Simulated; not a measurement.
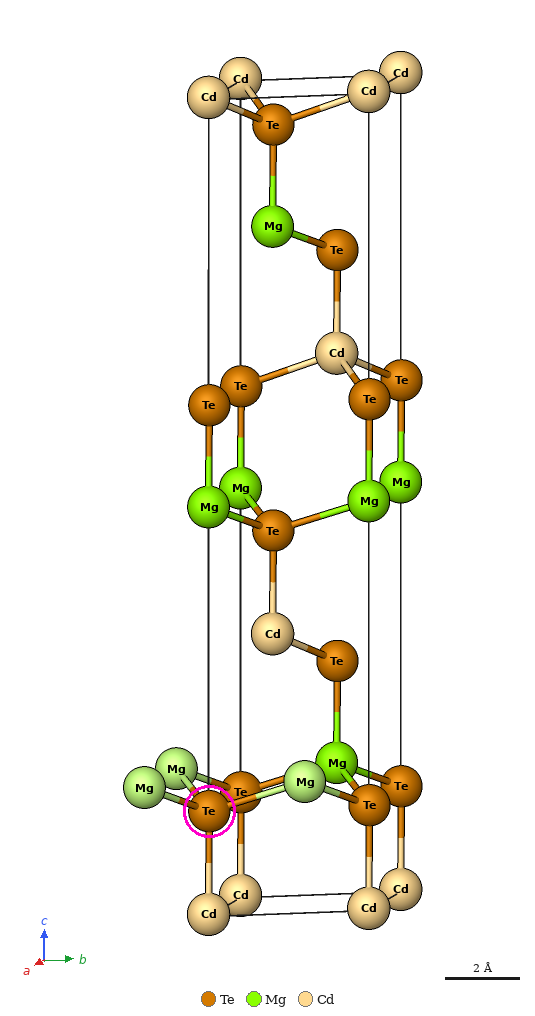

View slightly off an axis, drawn as a ball-and-stick model. The lines enclose the drawn cell (a repeat of the simulation cell); boundary atoms appear with their images. The neighbours of the ringed atom that lie outside the box are added in fainter colours.

The box has a = 4.57 Å, b = 4.61 Å, c = 22.50 Å, α = 90.00°, β = 90.00°, γ = 119.07°.

Contacts drawn as bonds: Cd–Te up to 3.57 Å, Mg–Te up to 3.53 Å (cut-off distances).

Count the atoms and give the formula.

Answer. MgCdTe2. The cell holds 3 Mg, 3 Cd, 6 Te, counting shared atoms by their share.

What is the environment of the ringed atom?

Answer. It is a tellurium atom, bonded to three Mg and one Cd in a tetrahedral arrangement (about 2.8 Å to Mg, 2.8 Å to Cd).

What does the coordination shell of Mg look like?

Answer. Each Mg has four Te in a tetrahedral arrangement at about 2.8 Å.

What surrounds each Cd atom?

Answer. Four Te in a tetrahedral arrangement at about 2.8 Å.

What kind of network do the bonds form?

Answer. The bonds build a three-dimensional framework.

Origin of the cell: a structure listed in the Materials Project. The cell was then strained or its atoms displaced on purpose. It was the input of a calculation with the program.

Cost: the HSE06 single point behind this (4 atoms in its input) needed 2.7 min (wall time) on 4 threads of Arm Neoverse V2, with a peak memory of 4 GiB. Command: `dft run input.yaml --threads 4 --pin off --max-ram 4608MiB --backend cpu --events-out ev --progress --plain --runs-dir out`. The host was shared, and the program was a development build.
